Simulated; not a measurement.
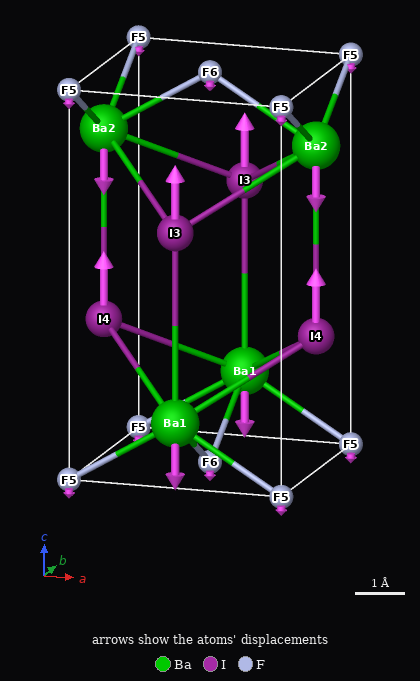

One vibrational mode of solid BaIF at the zone centre. Displacements are drawn as pink arrows; their common scale and sign are arbitrary. A ball-and-stick model of the cell of the calculation, seen slightly off an axis.

Computed with an electronic-structure code, DFT PBE, scalar-relativistic, plane waves, PAW.

Input
```yaml
crystal:
  lattice:
    - [4.6504283286, 0.0, 0.0]
    - [0.0, 4.6504283286, 0.0]
    - [0.0, 0.0, 8.375594525]
  atoms:
    - { symbol: Ba, position: [0.5, 0.0, 0.1663015845] }
    - { symbol: Ba, position: [0.0, 0.5, 0.8336984155] }
    - { symbol: I, position: [0.5, 0.0, 0.6550304954] }
    - { symbol: I, position: [0.0, 0.5, 0.3449695046] }
    - { symbol: F, position: [0.0, 0.0, 0.0] }
    - { symbol: F, position: [0.5, 0.5, 0.0] }
basis:
  ecutwfc: 420
kpoints:
  mp_grid: { grid: [6, 6, 4] }
hamiltonian:
  xc: pbe
scf:
  occupations: { method: gaussian, width: 0.05 }
output:
  eigenvalues: true
phonons:
  method: fd
  supercell: [1, 1, 1]
  amplitude: 0.02
  eigenvectors: true
  dielectric: false
```

Run as
```bash
dft run input.yaml --threads 2 --pin off --max-ram 5120MiB --backend cpu --events-out ev --progress --plain --runs-dir out
```

Frequencies are those without the non-analytic (LO–TO) term.

Give the symmetry, activity and frequency of this mode.

This is the A₂u mode at 60 cm⁻¹, optical level 2 of 10, counted from below, infrared-active by symmetry. The I sublattice moves against the Ba and F sublattices, along c; the kinetic energy is shared as I 53 %, Ba 47 %.

The PBE phonon run behind this needed 96 s of wall time on 2 threads of Arm Neoverse V1, with a peak memory of 0.74 GiB. The host was shared, so the time is rough. The program was a development build.
